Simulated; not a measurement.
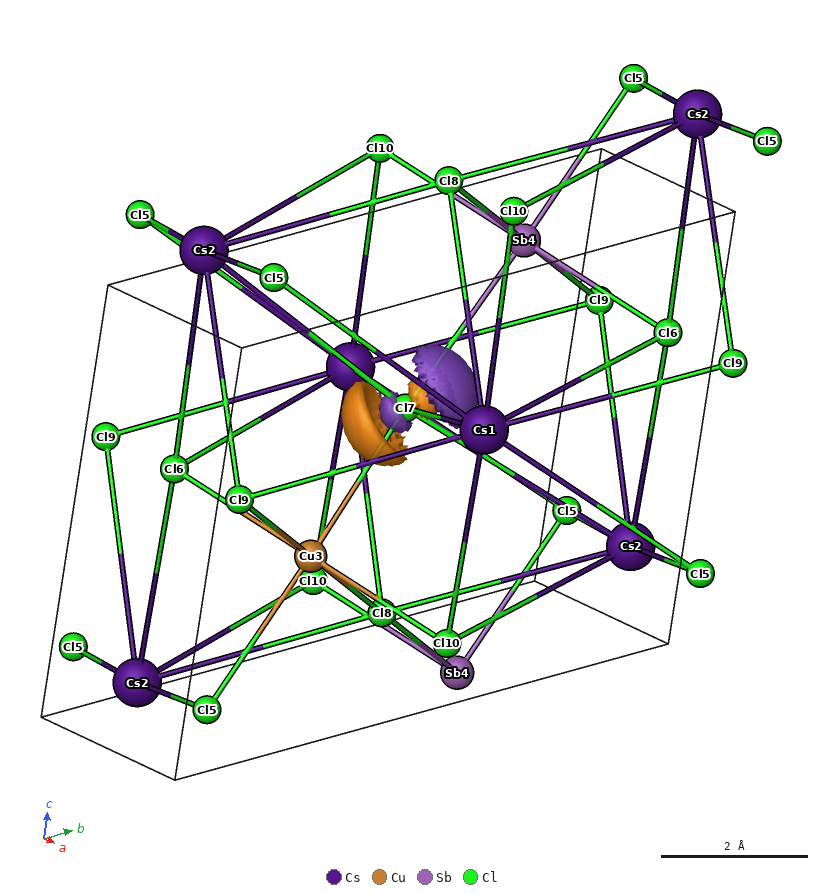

Cs2CuSbCl6: one atom of the 10-atom cell (and its periodic copies) was moved a little. Density after less density before, orange at +0.3 and purple at −0.3 e/Å³, seen slightly off an axis; cell a = 7.43 Å, b = 7.43 Å, c = 7.43 Å, α = 60.00°, β = 60.00°, γ = 60.00°. The lobes lie largely inside the PAW sphere, where the density is a smoothed one.

Space group Fm-3m; the calculation finds a residual pressure of about −4 GPa at this fixed cell. The cell comes from a database of computed structures, not from a measurement.

These are results of DFT LDA, scalar-relativistic, plane waves, PAW, not measurements.

Which atom moved, and which way?

Cl7 moved towards the orange lobe, down and to the left in the picture. In the run the shift was 0.15 Å roughly along [0 −1 0] in the axes of the cell drawn.

What restoring force does the calculation give for this move?

The force on it changes by 0.28 eV/Å along the move, against it: a stiffness of about 1.8 eV/Å² for this sublattice shift.

Run times: 110 s (moved atom) and 50 s (base cell), on 2 threads of Arm Neoverse N1, with other jobs on the host.
